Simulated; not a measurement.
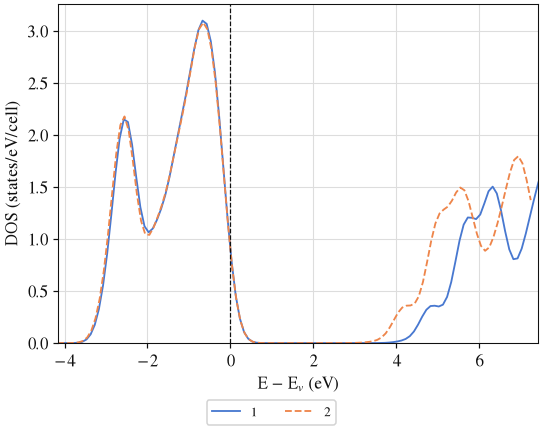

Total densities of states of zincblende MgS, space group F-43m, 2 atoms in the primitive cell (cubic a = 5.666 Å), by two methods on the same cell. The DOS curves are built from the levels of the k mesh with Gaussians 0.55 eV wide, which also blur the band edges; ripples of that width can come from the mesh. Each is counted from its own valence-band top.

Q: Which curve is which? The methods: r2SCAN, PBEsol.

A: 1 is r2SCAN; 2 is PBEsol. r2SCAN gives a gap of 4.13 eV and PBEsol gives a gap of 3.36 eV.

Settings. r2SCAN: all-electron LAPW, no spin polarisation, no spin-orbit coupling, 8×8×8 k mesh, Fermi-Dirac smearing of 0.05 eV. PBEsol: all-electron LAPW, non-relativistic, no spin polarisation, no spin-orbit coupling, 8×8×8 k mesh, Fermi-Dirac smearing of 0.05 eV.

Gaps are the smallest over all k points computed. LDA, GGA and most meta-GGA functionals understate gaps. The usual form of MgS is rocksalt.

Wall times with 2 atoms in the input: PBEsol band structure, 19 s on one thread of AMD EPYC (Zen 3); r2SCAN band structure, 24 s on one thread of Intel Xeon at 2.5 GHz (Skylake/Cascade Lake). This isn't a like-for-like benchmark. The hosts were shared, so the times are rough. The program was a development build.
